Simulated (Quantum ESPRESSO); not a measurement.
**Electronic-structure run, with input and output: TaS$_{2}$ (part 2 of 2)**

The same run, continued: TaS$_{2}$ (P-3m1, 3 atoms in the cell); Kohn-Sham DFT of a periodic cell, LDA, JTH 2.0 LDA, no spin polarisation (Quantum ESPRESSO 7.5); cutoff 489.81 eV, 9×9×5 k-mesh, fermi-dirac of 0.05 eV. The structure derives from an entry of the Crystallography Open Database.

Geometry of the input (Å; fractional positions):
```
3.3500  0.0000  0.0000
-1.6750  2.9012  0.0000
0.0000  0.0000  5.8600
Ta 0.0000  0.0000  0.0000
S  0.6667  0.3333  0.7500
S  0.3333  0.6667  0.2500
```

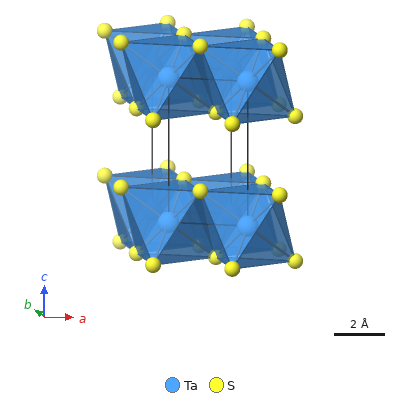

Figure 1. The structure as given in the input (polyhedral view of the cell of the calculation, seen slightly off an axis; polyhedra are completed across the faces of the cell).

Log, continued
```
   -58.3613 -24.8270 -24.8028 -24.8028  -4.4599  -3.0536   4.4841   6.1676
     6.1676   7.0320   9.5183   9.5183  10.3412  10.3412  11.5422  14.8436
    14.8436  15.7749  17.1657

          k = 0.0000 0.1283 0.0000 (  1383 PWs)   bands (ev):

   -58.3597 -24.8394 -24.8197 -24.8110  -4.5072  -2.6044   3.6132   5.8466
     6.2454   8.3452   8.9602   9.2115  10.3685  11.0811  11.0872  14.0692
    14.4398  16.4320  16.6166

          k = 0.0000 0.1283 0.1143 (  1392 PWs)   bands (ev):

   -58.3597 -24.8394 -24.8198 -24.8110  -4.4295  -2.7532   3.9157   5.8272
     6.2365   8.1953   8.5955   8.9847  10.4354  11.0894  11.5707  14.2152
    14.3624  16.3305  17.1303

          k = 0.0000 0.1283 0.2287 (  1392 PWs)   bands (ev):

   -58.3597 -24.8393 -24.8199 -24.8110  -4.2680  -3.0263   4.6320   5.5950
     6.2554   7.6601   8.2210   8.9098  10.4816  11.0768  12.0297  14.2690
    14.5933  16.5640  17.6923

          k = 0.0000 0.2566 0.0000 (  1397 PWs)   bands (ev):

   -58.3558 -24.9308 -24.8320 -24.8018  -3.9820  -2.6259   4.2311   5.4206
     6.4322   6.5077   8.3070   8.8452  10.0098  11.7469  11.8120  14.4275
    14.6591  17.3999  17.8381

          k = 0.0000 0.2566 0.1143 (  1405 PWs)   bands (ev):

   -58.3558 -24.9308 -24.8320 -24.8019  -3.9259  -2.7079   4.2536   5.5762
     6.3497   6.3910   8.3896   8.8473   9.8834  11.8637  12.2804  14.1218
    14.3964  16.9277  17.5136

          k = 0.0000 0.2566 0.2287 (  1387 PWs)   bands (ev):

   -58.3558 -24.9307 -24.8320 -24.8020  -3.7694  -2.9307   4.5710   5.4734
     6.3956   6.4769   8.2465   8.3562  10.0253  11.9087  12.6904  13.8041
    14.4520  16.9317  17.3628

          k = 0.0000 0.3849 0.0000 (  1394 PWs)   bands (ev):

   -58.3513 -25.0327 -24.8556 -24.7814  -3.3318  -2.5986   4.4266   5.2235
     5.6412   6.4388   7.8185   8.1083   9.7188  12.3010  12.5402  15.1660
    15.3224  16.7398  17.2239

          k = 0.0000 0.3849 0.1143 (  1392 PWs)   bands (ev):

   -58.3513 -25.0327 -24.8556 -24.7814  -3.3589  -2.5479   4.1814   4.9691
     6.0120   6.3722   8.2385   8.3431   9.4550  12.3299  12.9541  14.6246
    14.8283  16.0576  16.4987

          k = 0.0000 0.3849 0.2287 (  1402 PWs)   bands (ev):

   -58.3513 -25.0327 -24.8556 -24.7815  -3.2777  -2.6470   4.1495   4.9037
     6.3078   6.3352   8.2457   8.2977   9.4029  12.4014  12.9045  14.6023
    14.6453  15.9957  16.1987

          k = 0.0000 0.5132 0.0000 (  1396 PWs)   bands (ev):

   -58.3483 -25.0981 -24.8710 -24.7680  -3.0089  -2.3670   3.5275   5.5485
     6.0264   6.3290   7.0061   8.1527   9.5747  12.6988  13.2242  14.8347
    15.5336  16.1467  17.4847

          k = 0.0000 0.5132 0.1143 (  1405 PWs)   bands (ev):

   -58.3484 -25.0981 -24.8710 -24.7680  -3.0788  -2.2636   3.4550   5.0865
     6.2384   6.2694   7.6146   8.2760   9.4224  12.6917  13.2435  14.7976
    15.2143  15.7978  16.4967

          k = 0.0000 0.5132 0.2287 (  1397 PWs)   bands (ev):

   -58.3483 -25.0981 -24.8710 -24.7681  -3.1062  -2.2187   3.4138   4.9656
     6.2041   6.2083   8.1686   8.4164   9.1446  12.7047  13.1788  14.8769
    14.9309  15.6011  16.1153

          k = 0.1111 0.1925 0.0000 (  1402 PWs)   bands (ev):

   -58.3570 -24.9000 -24.8292 -24.8071  -4.1459  -2.6212   4.0513   5.5126
     6.3093   7.2632   8.0116   9.0989  10.4449  11.2550  11.8048  14.1593
    14.4724  17.5396  17.7844

          k = 0.1111 0.1925 0.1143 (  1397 PWs)   bands (ev):

   -58.3570 -24.9000 -24.8292 -24.8071  -4.0696  -2.7466   4.2746   5.4899
     6.2905   7.2438   7.9895   8.7188  10.6103  11.1826  12.1014  14.1258
    14.4066  17.6280  17.8572

          k = 0.1111 0.1925 0.2287 (  1388 PWs)   bands (ev):

   -58.3570 -24.8999 -24.8292 -24.8072  -3.9093  -2.9830   4.7728   5.3224
     6.2666   7.2875   7.8665   8.2044  10.7745  11.1549  12.5665  13.9960
    14.2911  17.7726  17.9510

          k = 0.1111 0.3208 0.0000 (  1404 PWs)   bands (ev):

   -58.3528 -24.9889 -24.8591 -24.7880  -3.5350  -2.6345   4.7407   5.2594
     5.5715   6.5466   7.4313   8.4247  10.3395  11.6777  12.5951  14.1100
    15.6025  17.6033  18.2696

          k = 0.1111 0.3208 0.1143 (  1399 PWs)   bands (ev):

   -58.3528 -24.9889 -24.8591 -24.7881  -3.5002  -2.6732   4.4936   5.3733
     5.7126   6.4964   7.5373   8.5799  10.1495  11.8177  12.8441  13.8974
    15.0387  16.9836  17.7381

          k = 0.1111 0.3208 0.2287 (  1397 PWs)   bands (ev):

   -58.3528 -24.9889 -24.8591 -24.7881  -3.3628  -2.8421   4.4960   5.2189
     6.0755   6.5535   7.5203   8.3090  10.2834  11.6849  13.0163  13.9417
    14.5666  17.0005  17.5900

          k = 0.1111 0.4491 0.0000 (  1413 PWs)   bands (ev):

   -58.3490 -25.0654 -24.8856 -24.7712  -3.0030  -2.5244   4.0702   5.2534
     5.9200   6.2785   7.2668   7.5314  10.3343  12.2275  13.1109  14.4570
    15.6023  17.1566  17.3847

          k = 0.1111 0.4491 0.1143 (  1405 PWs)   bands (ev):

   -58.3490 -25.0654 -24.8856 -24.7712  -3.0714  -2.4290   3.9609   4.8845
     6.1609   6.3434   7.3854   7.9332  10.0600  12.3808  13.1449  14.2350
    15.2187  16.5881  16.9967

          k = 0.1111 0.4491 0.2287 (  1403 PWs)   bands (ev):

   -58.3490 -25.0654 -24.8856 -24.7713  -3.0579  -2.4408   3.9130   4.7958
     6.1703   6.4863   7.4732   8.0636   9.9141  12.2579  13.0547  14.2858
    15.3279  16.2369  16.7040

          k = 0.1111 0.5774 0.0000 (  1410 PWs)   bands (ev):

   -58.3476 -25.0953 -24.8960 -24.7645  -2.8956  -2.3254   3.5522   5.4261
     5.9954   6.4450   7.1287   7.2124  10.3286  12.6624  13.0790  14.8511
    14.8822  16.8994  17.4535

          k = 0.1111 0.5774 0.1143 (  1407 PWs)   bands (ev):

   -58.3476 -25.0953 -24.8960 -24.7645  -2.9313  -2.2776   3.5394   5.2248
     6.0669   6.3695   7.3328   7.3975  10.1871  12.6367  13.0739  14.6795
    14.9965  16.7078  17.3547

          k = 0.1111 0.5774 0.2287 (  1407 PWs)   bands (ev):

   -58.3476 -25.0953 -24.8960 -24.7646  -2.9803  -2.2085   3.5036   5.0699
     6.0661   6.2273   7.5073   7.9134   9.8659  12.6254  13.0576  14.4523
    15.2991  16.1858  17.0978

          k = 0.2222 0.3849 0.0000 (  1416 PWs)   bands (ev):

   -58.3493 -25.0373 -24.9069 -24.7724  -2.9579  -2.6303   4.6720   5.1319
     5.5652   6.3254   6.5952   7.9013  10.8753  11.8822  13.0918  13.8523
    16.2257  16.6888  18.5602

          k = 0.2222 0.3849 0.1143 (  1408 PWs)   bands (ev):

   -58.3493 -25.0373 -24.9069 -24.7725  -2.9281  -2.6600   4.6228   4.8660
     5.9406   6.3616   6.6265   7.8806  10.8626  11.6944  13.0733  13.9333
    15.8184  17.4588  17.6341

          k = 0.2222 0.3849 0.2287 (  1404 PWs)   bands (ev):

   -58.3493 -25.0373 -24.9069 -24.7725  -2.8540  -2.7339   4.5529   4.6436
     6.3579   6.4448   6.6512   7.8233  10.9515  11.2925  13.0192  14.0785
    15.5002  17.3685  18.3177

          k = 0.2222 0.5132 0.0000 (  1413 PWs)   bands (ev):

   -58.3471 -25.0599 -24.9467 -24.7623  -2.6836  -2.4537   4.1123   5.0396
     5.7790   6.3452   6.5294   7.3752  11.1791  12.3270  12.8103  14.1800
    15.2260  16.3939  18.4246

          k = 0.2222 0.5132 0.1143 (  1407 PWs)   bands (ev):

   -58.3471 -25.0599 -24.9467 -24.7623  -2.7375  -2.3931   4.1042   4.9000
     5.8243   6.4228   6.6209   7.4318  10.9247  12.3033  12.7972  14.1812
    15.2990  17.0391  18.1203

          k = 0.2222 0.5132 0.2287 (  1410 PWs)   bands (ev):

   -58.3471 -25.0599 -24.9467 -24.7624  -2.7615  -2.3675   4.1100   4.8211
     5.8712   6.4269   6.7398   7.4839  10.7103  11.9910  12.7780  14.3566
    15.8005  17.3943  17.6162

          k = 0.3333 0.5774 0.0000 (  1416 PWs)   bands (ev):

   -58.3463 -25.0144 -25.0144 -24.7588  -2.4876  -2.4876   4.5793   4.8875
     4.8875   6.6053   6.6053   7.2370  11.4890  12.4885  12.4885  14.4978
    14.4978  15.9851  19.9272

          k = 0.3333 0.5774 0.1143 (  1422 PWs)   bands (ev):

   -58.3463 -25.0144 -25.0144 -24.7589  -2.4898  -2.4898   4.6787   4.8585
     4.8585   6.6964   6.6964   7.0325  11.5227  12.2112  12.2112  14.8394
    14.8394  16.3902  19.4434

          k = 0.3333 0.5774 0.2287 (  1410 PWs)   bands (ev):

   -58.3463 -25.0143 -25.0143 -24.7589  -2.4934  -2.4934   4.8159   4.8159
     4.8770   6.6767   6.8457   6.8457  11.5701  11.8464  11.8464  15.3534
    15.3534  17.3698  18.7857

          k = 0.0000 0.1283-0.1143 (  1392 PWs)   bands (ev):

   -58.3597 -24.8394 -24.8198 -24.8110  -4.4262  -2.7606   3.9430   5.7852
     6.2703   8.3566   8.4991   8.8704  10.4886  11.0758  11.4442  13.9989
    14.7228  16.4980  16.9889

          k = 0.0000 0.1283-0.2287 (  1392 PWs)   bands (ev):

   -58.3597 -24.8394 -24.8199 -24.8110  -4.2651  -3.0315   4.6663   5.5575
     6.2767   7.6326   8.2898   8.8401  10.4891  11.0694  11.9736  14.1059
    14.8257  16.6610  17.6162

          k = 0.0000 0.2566-0.1143 (  1405 PWs)   bands (ev):

   -58.3558 -24.9308 -24.8320 -24.8019  -3.8913  -2.7686   4.5521   5.2646
     6.4645   6.6301   8.2218   8.3426  10.1428  11.7565  11.8260  14.3682
    14.8935  17.7465  18.0043

          k = 0.0000 0.2566-0.2287 (  1387 PWs)   bands (ev):

   -58.3558 -24.9307 -24.8320 -24.8020  -3.7361  -2.9794   4.8272   5.2482
     6.4404   6.6189   7.9918   8.2540  10.1055  11.8805  12.2627  14.0484
    14.7636  17.4639  17.8605

          k = 0.0000 0.3849-0.1143 (  1392 PWs)   bands (ev):

   -58.3513 -25.0327 -24.8556 -24.7814  -3.2102  -2.7520   4.5213   5.2747
     5.7968   6.4398   7.4319   8.0904   9.7840  12.3081  12.3437  15.1937
    15.7444  16.6775  17.5798

          k = 0.0000 0.3849-0.2287 (  1402 PWs)   bands (ev):

   -58.3513 -25.0327 -24.8556 -24.7815  -3.1551  -2.8038   4.3358   5.0287
     6.2950   6.3733   7.6117   8.2087   9.6339  12.4057  12.4831  14.8591
    15.2566  16.3276  16.7909

          k = 0.0000 0.5132-0.1143 (  1405 PWs)   bands (ev):

   -58.3484 -25.0981 -24.8710 -24.7680  -2.9962  -2.3835   3.5477   5.5144
     6.0434   6.2921   7.0383   8.2210   9.5504  12.7149  13.1153  14.9147
    15.3336  16.4228  17.3444

          k = 0.0000 0.5132-0.2287 (  1397 PWs)   bands (ev):

   -58.3483 -25.0981 -24.8710 -24.7681  -3.0632  -2.2852   3.4728   5.1488
     6.1103   6.2165   7.7697   8.3828   9.3206  12.7205  13.1015  14.9385
    14.9712  15.9019  16.8074

          k =-0.1111 0.3208-0.1143 (  1399 PWs)   bands (ev):

   -58.3528 -24.9889 -24.8591 -24.7881  -3.4440  -2.7547   4.8678   5.1758
     5.6891   6.6537   7.3555   8.1395  10.5745  11.3642  12.6789  14.2498
    15.3992  17.9668  18.1702

          k =-0.1111 0.3208-0.2287 (  1397 PWs)   bands (ev):

   -58.3528 -24.9889 -24.8591 -24.7881  -3.3006  -2.9196   4.6492   5.2135
     6.0158   6.6749   7.4042   8.0391  10.5206  11.4248  12.8705  14.1441
    14.7943  17.5971  17.8555

          k =-0.1111 0.4491-0.1143 (  1405 PWs)   bands (ev):

   -58.3490 -25.0654 -24.8856 -24.7712  -2.9173  -2.6249   4.0956   5.3002
     6.0262   6.2584   7.2052   7.4244  10.4058  12.0029  13.0626  14.5364
    16.1638  16.6553  17.4261

          k =-0.1111 0.4491-0.2287 (  1403 PWs)   bands (ev):

   -58.3490 -25.0654 -24.8856 -24.7713  -2.9729  -2.5518   3.9954   4.9728
     6.1767   6.4350   7.4030   7.6455  10.1768  12.0289  13.0456  14.3694
    15.8655  16.5903  16.8069

          k =-0.2222 0.5132-0.1143 (  1407 PWs)   bands (ev):

   -58.3471 -25.0599 -24.9467 -24.7623  -2.6802  -2.4595   4.1259   5.0201
     5.7717   6.4096   6.5890   7.3151  11.1593  11.9783  12.8423  14.2475
    15.7294  16.5044  18.0863

          k =-0.2222 0.5132-0.2287 (  1410 PWs)   bands (ev):

   -58.3471 -25.0599 -24.9467 -24.7624  -2.7346  -2.4000   4.1180   4.8953
     5.8627   6.3469   6.7857   7.3944  10.8469  11.8328  12.8027  14.3436
    16.2918  16.7564  17.6636

     the Fermi energy is    10.3535 ev

!    total energy              =    -836.63962101 Ry
     total all-electron energy =      -836.639621 Ry
     estimated scf accuracy    <          1.7E-10 Ry
     smearing contrib. (-TS)   =      -0.00112739 Ry
     internal energy E=F+TS    =    -836.63849363 Ry

     The total energy is F=E-TS. E is the sum of the following terms:
     one-electron contribution =     -56.07813742 Ry
     hartree contribution      =      41.39161709 Ry
     xc contribution           =     -39.17993790 Ry
     ewald contribution        =    -110.70438621 Ry
     one-center paw contrib.   =    -672.06764918 Ry

     convergence has been achieved in  11 iterations

     negative rho (up, down):  1.044E-01 0.000E+00

     Forces acting on atoms (cartesian axes, Ry/au):

     atom    1 type  1   force =     0.00000000    0.00000000    0.00000000
     atom    2 type  2   force =     0.00000000   -0.00000000   -0.03005202
     atom    3 type  2   force =    -0.00000000    0.00000000    0.03005202

     Total force =     0.042500     Total SCF correction =     0.000039

     Computing stress (Cartesian axis) and pressure

     negative rho (up, down):  1.044E-01 0.000E+00
          total   stress  (Ry/bohr**3)                   (kbar)     P=       11.66
  -0.00003463   0.00000000  -0.00000000           -5.09        0.00       -0.00
   0.00000000  -0.00003463  -0.00000000            0.00       -5.09       -0.00
   0.00000000   0.00000000   0.00030706            0.00        0.00       45.17

=------------------------------------------------------------------------------=
   JOB DONE.
=------------------------------------------------------------------------------=
```

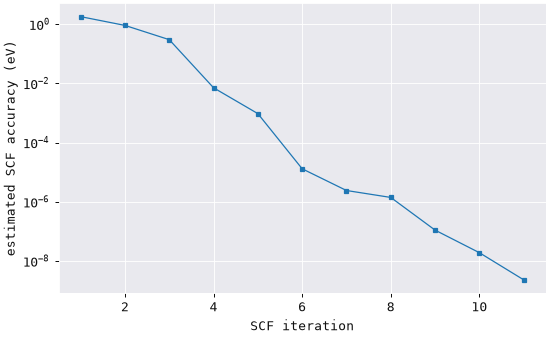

Figure 2. Convergence of the self-consistent field: estimated SCF accuracy against the iteration. The field takes 11 iterations in all.

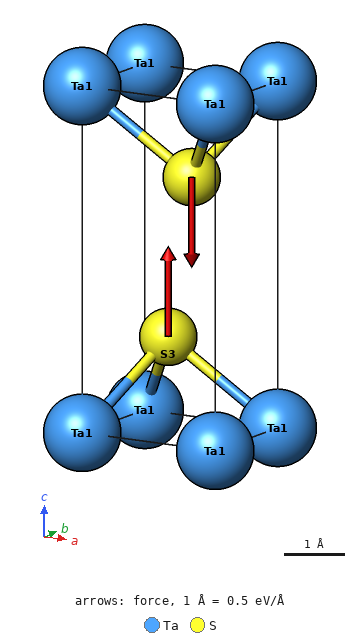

Figure 3. Forces on the atoms as red arrows (ball-and-stick view of the cell of the calculation, seen slightly off an axis; atoms are numbered from 1 in the order of the input). The largest act on S2, S3 (0.77 eV/Å). The geometry is not a stationary point of this energy.

Summary

- outcome: converged
- space group (tolerance 0.01 Å): P-3m1 (164)
- electrons treated: 25
- free energy: −11383.0619 eV
- Fermi energy: 10.353 eV
- gap on the k-point mesh: none (metallic)
- pressure: 1.17 GPa
- largest force (length of the vector): 0.773 eV/Å
- wall time: 40 s
- peak memory: 0.13 GiB

Notes

Notes on the run: negative rho. Spin–orbit coupling is left out, which matters for Ta. The cell holds an odd number of electrons but the run has no spin polarisation.

Hardware: one thread of Arm Neoverse V2. The host was shared with other jobs.
